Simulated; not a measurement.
**GdSn7O16 (cell with a defect): density, localisation and related maps**

```
Gd Sn O
1.0
    -4.76844    4.76844    0.00000
    -4.76844   -4.76844    0.00000
     4.76844    0.00000    6.42479
Gd Sn O
1 7 16
Direct
  0.62500 0.12500 0.25000
  0.87834 0.37834 0.75667
  0.12500 0.62500 0.25000
  0.37166 0.87166 0.74333
  0.49807 0.49807 0.99615
  0.75193 0.75193 0.50385
  0.99876 0.99876 0.99752
  0.25124 0.25124 0.50248
  0.94176 0.12500 0.25000
  0.17800 0.37354 0.74708
  0.43281 0.62500 0.25000
  0.68092 0.87646 0.75292
  0.30824 0.12500 0.25000
  0.56908 0.37354 0.74708
  0.81719 0.62500 0.25000
  0.07200 0.87646 0.75292
  0.48925 0.19116 0.97850
  0.76075 0.46265 0.52150
  0.00176 0.69574 0.00352
  0.24824 0.94222 0.49648
  0.48925 0.78735 0.97850
  0.76075 0.05884 0.52150
  0.00176 0.30778 0.00352
  0.24824 0.55426 0.49648
```

Spin-polarised.

Computed with an electronic-structure code, DFT PBEsol, scalar-relativistic, plane waves, PAW.

Core electrons are frozen (PAW), and the valence fields are smoothed inside the atomic spheres.

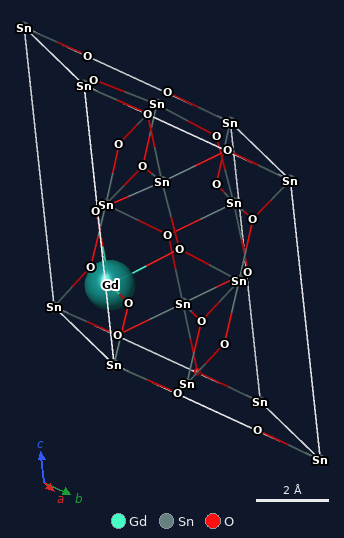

Figure 1. Isosurface of the spin density (up minus down) at +1 e/Å³ (teal), seen slightly off an axis. Sticks mark near contacts.

Q: Describe the spin distribution.

A: The largest spin moments sit on Gd: +6.5 μB in one cell of 24 atoms, with smaller moments on other sites: O (up to −0.12 μB): a single local moment. The cell of the calculation (24 atoms) carries 6.1 μB of net spin moment.

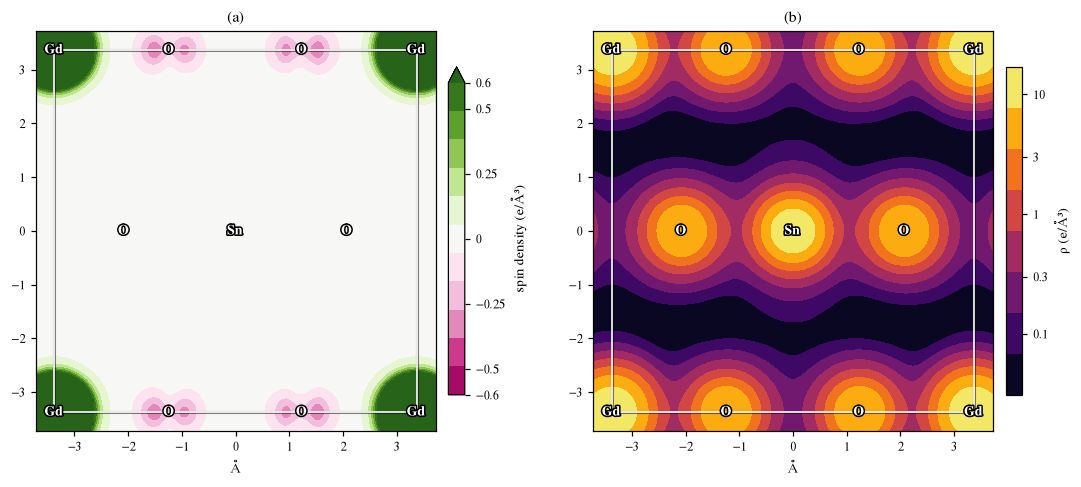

Figure 2. (a) spin density; (b) valence charge density (pseudo) on the (001) plane of the calculation cell.

Q: What do the fields say about this system?

A:
- The section cuts through Gd, Sn and O sites.
- Gd–O (2.14 Å): ρ is about 0.73 e/Å³ halfway.
- Sn–O (2.08 Å): ρ is about 0.64 e/Å³ halfway.
- Between the atoms the lowest density in this plane is 0.03 e/Å³.

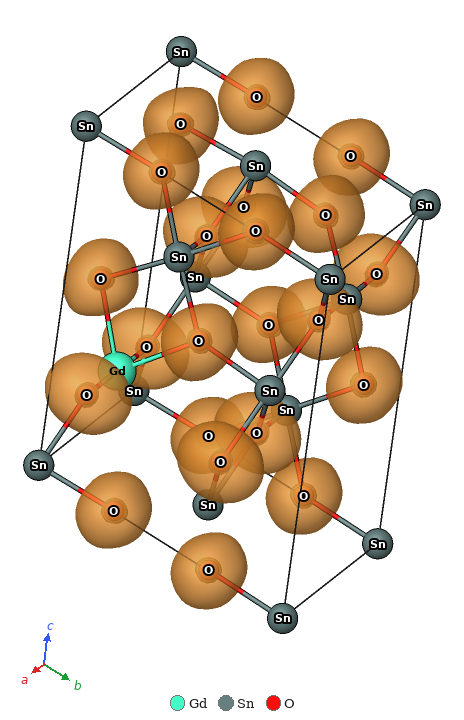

Figure 3. Isosurface of the ELF at 0.6 (orange), seen slightly off an axis. Core shells and regions of very low density are left out. Sticks mark near contacts.

Q: Describe the localisation domains.

A: The surface consists of 16 regions wrapped around O (the valence shell of each), counted in one cell of 24 atoms. Regions shared between cells count once. Profiles from the grid: Sn–O (2.01 Å): the ELF peaks at about 0.80 in the valence shell of O, 0.6 Å from its nucleus, and is about 0.25 at the midpoint; no localised pair shows between them. Gd–O (2.14 Å): the ELF peaks at about 0.85 in the valence shell of O, 0.6 Å from its nucleus, and drops to about 0.20 between the two atoms (no shared electron pair shows on this line).

Q: Does the calculation make it a metal, or give it a gap?

A: It is metallic or semimetallic at this level of theory: no gap opens.

Timing: the PBEsol relaxation behind this (24 atoms in its input) took 42 s (wall time) on 8 threads of Arm Neoverse V2, with a peak memory of 1.8 GiB. Command: `dft run input.yaml --threads 8 --pin off --max-ram 16384MiB --backend cpu --events-out ev --progress --plain --runs-dir out`. The host was shared, so the time is rough. The program was a development build.
